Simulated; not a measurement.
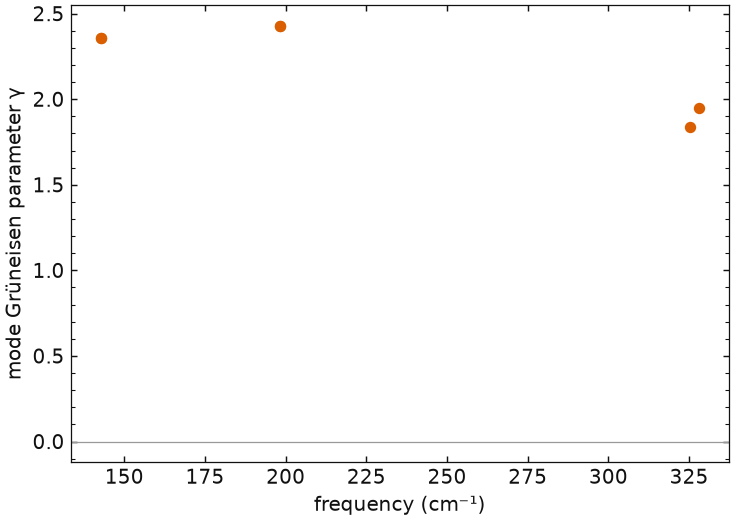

The picture above shows the mode Grüneisen parameters against frequency.

Method: mode Grüneisen parameters, minus d ln(frequency) over d ln(volume), from cells at 0.98 and 1.02 times the rest volume with shape and atoms relaxed, modes matched by rank; plane waves with PAW datasets, Γ-centred k mesh. Level: LDA, no spin polarisation.

### For which of these solids was it computed?
A. Al, Fm-3m (No. 225), 15.8 Å³/atom
B. Rh, P6_3/mmc (No. 194), 13.3 Å³/atom
C. Ag, Im-3m (No. 229), 16.1 Å³/atom

A, Al: modes from 142.7 to 328.0 cm⁻¹. The others give: Ag, modes from 121.7 to 189.7 cm⁻¹; Rh, modes from 156.2 to 257.1 cm⁻¹.

For Ag, limits of the calculation: levels loosely converged; metal sensitive to the k mesh; vibrations at or below zero.

For Al, limits of the calculation: levels loosely converged; metal sensitive to the k mesh.

For Rh, limits of the calculation: metal sensitive to the k mesh.

Time and hardware: 18 timed runs behind this took 1.6 s to 1.7 min of wall time each (median 24 s), on one thread of various AMD EPYC and Intel Xeon processors. The hosts were shared with other jobs. The program was a development build.
